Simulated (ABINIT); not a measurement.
# Electronic-structure run, with input and output: LiTaO3 (part 4 of 4)

Continued. System: LiTaO3 (R3c, 10 atoms in the cell). Method: Kohn-Sham DFT of a periodic cell, LDA, JTH PAW LDA v2.0, no spin polarisation (ABINIT 10.8.3); cutoff 625.86 eV, 6×6×6 k-mesh, fermi-dirac of 0.05 eV. The structure derives from an entry of the Crystallography Open Database.

Geometry of the input (Å; fractional positions):
```
2.5770  1.4878  4.5943
-2.5770  1.4878  4.5943
0.0000  -2.9757  4.5943
Ta 0.4991  0.4991  0.4991
Ta 0.9991  0.9991  0.9991
O  0.1363  0.7736  0.3807
O  0.7736  0.3807  0.1363
O  0.3807  0.1363  0.7736
O  0.8807  0.2736  0.6363
O  0.6363  0.8807  0.2736
O  0.2736  0.6363  0.8807
Li 0.2192  0.2192  0.2192
Li 0.7192  0.7192  0.7192
```

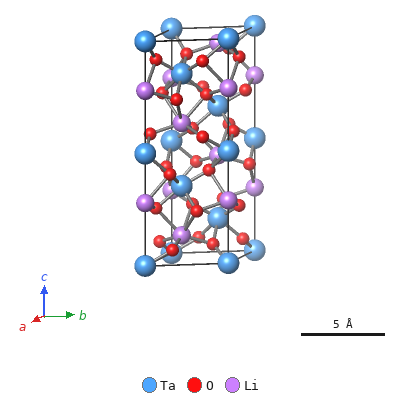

*The structure as given in the input (ball-and-stick view of the cell 3 times as large as that of the calculation, set on its symmetry axes, seen slightly off an axis). An atom can appear more than once, as a periodic image.*

Results in brief

```json
{"quantity": "outcome", "value": "converged"}
{"quantity": "space group (tolerance 0.01 Å)", "value": "R3c (161)"}
{"quantity": "electrons treated", "value": "68"}
{"quantity": "free energy", "value": "−6279.1707 eV"}
{"quantity": "Fermi energy", "value": "1.213 eV"}
{"quantity": "gap on the k-point mesh", "value": "3.75 eV"}
{"quantity": "gap on the band path", "value": "3.77 eV"}
{"quantity": "pressure", "value": "−6.80 GPa"}
{"quantity": "largest force (length of the vector)", "value": "0.134 eV/Å"}
{"quantity": "hardware", "value": "1 thread of Intel Xeon (Granite Rapids), 32 GiB of memory available, shared host"}
{"quantity": "wall time", "value": "5.6 min"}
{"quantity": "peak memory", "value": "0.26 GiB"}
```

Notes

Spin–orbit coupling is left out, which matters for Ta. The cell is under a tension of 6.8 GPa at this level, so it is not at its volume of zero pressure.
